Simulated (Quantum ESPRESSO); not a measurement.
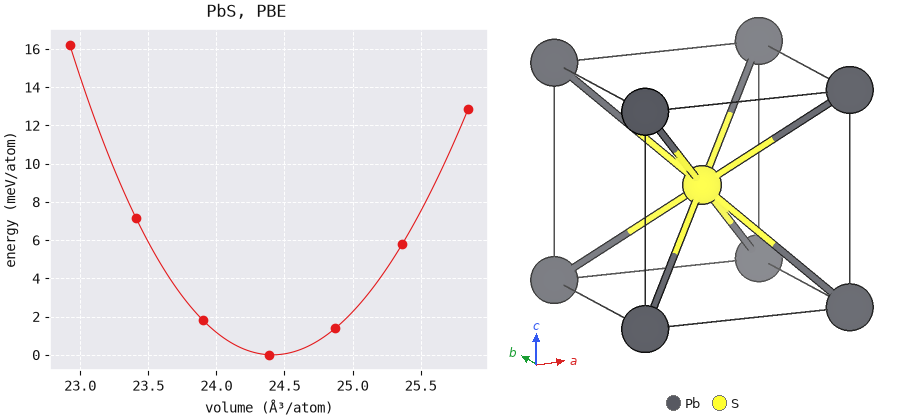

Plotted: energy against volume for PbS, space group Pm-3m (No. 221). The conventional cell is drawn beside the plot.

The given structure:
```
CELL_PARAMETERS angstrom
3.65366 0.00000 0.00000
0.00000 3.65366 0.00000
0.00000 0.00000 3.65366
ATOMIC_POSITIONS crystal
Pb 0.00000 0.00000 0.00000
S 0.50000 0.50000 0.50000
```

Computed with Quantum ESPRESSO 7.5: plane-wave DFT, no spin polarisation; energies at scaled volumes of the given cell, shape and fractions fixed, counted from the fit's minimum, third-order Birch-Murnaghan fit. Level: PBE.

k mesh 7×7×7; occupations Fermi–Dirac; smearing width 0.05 eV; potentials SSSP 1.3 efficiency PBE; wave cutoff 748.3 eV; density cutoff 5987 eV.

This calculation gives: equilibrium volume 24.41 Å³/atom and bulk modulus 52.7 GPa.

Now S is replaced by Te on all its sites, which gives TePb in the same structure. How do these quantities change?

The equilibrium volume rises from 24.41 to 32.00 Å³/atom (+31 %) and the bulk modulus falls from 52.7 to 40.3 GPa (−24 %).

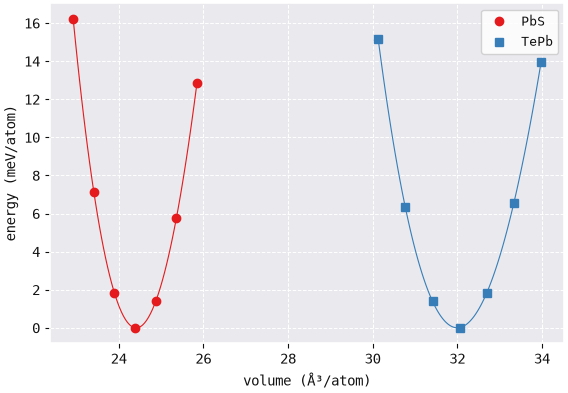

The two results together.

For both, limits of the calculation: spin-orbit coupling left out, heavy elements.

V0 and the bulk modulus come from third-order Birch–Murnaghan fits.

Cost: of two timed runs behind this (PBE equation of state; inputs of 2 atoms), the shorter took 3.1 min of wall time and the longer 5.2 min, on one thread of Intel Xeon Platinum 8488C (Sapphire Rapids) or Intel Xeon at 2.7 GHz. Launch command: `OMP_NUM_THREADS=1 pw.x -in pw.in > pw.out`. The hosts were shared with other jobs.
